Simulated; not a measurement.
Input file:

```
crystal:
  lattice:
    - [2.2675, 1.3091417354, 3.78048]
    - [-2.2675, 1.3091417354, 3.78048]
    - [0.0, -2.6182834708, 3.78048]
  atoms:
    - { symbol: Bi, position: [0.766, 0.766, 0.766] }
    - { symbol: Bi, position: [0.234, 0.234, 0.234] }
hamiltonian:
  xc: pbe
  pseudopotentials: { kind: paw }
kpoints:
  mp_grid: { grid: [6, 6, 6] }
scf:
  occupations: { method: fermi_dirac, width: 0.05 }
output:
  forces: true
  stress: true
  eigenvalues: true
  write_density: true
  write_potential: true
  elf: true
  volumetric_format: npy
```

Command:

```sh
dft run input.yaml --threads 2 --pin off --max-ram 5632MiB --backend cpu --events-out ev --progress --plain --runs-dir out
```

Below, planes, directions and counts refer to the conventional cell (a = 4.54 Å, b = 4.54 Å, c = 11.34 Å, α = 90.00°, β = 90.00°, γ = 120.00°).

Space group R-3m; not relaxed (largest force 0.3 eV/Å); computed pressure about 4 GPa in this cell.

Method: Kohn-Sham DFT of a periodic cell, PBE, built-in PAW.

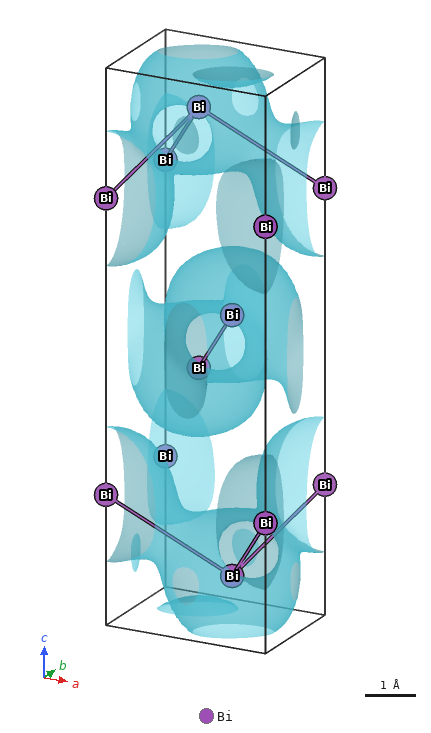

Bi. Isosurface of the valence charge density (pseudo) at 0.2 e/Å³ (cyan), seen slightly off an axis. Sticks mark near contacts.

Core electrons are frozen (PAW), and the valence fields are smoothed inside the atomic spheres.

**What does this surface tell about the bonding?**

At this value the density is joined into sheets; it holds about 85 % of the electrons treated as valence (semicore included). It bridges the sampled Bi–Bi (3.03 Å) contacts, where the density stays above the isovalue. On the grid the lowest density along these lines, outside the cores, is 0.3 e/Å³ (Bi–Bi, 3.03 Å).

**Metal or insulator at this level of theory?**

It has no gap at the Fermi level at this level of theory.

Run time: the PBE single point behind this (2 atoms in its input) needed 1.6 s of wall time on 2 threads of Arm Neoverse V2, with a peak memory of 0.34 GiB. The host was shared with other jobs. The program was a development build.
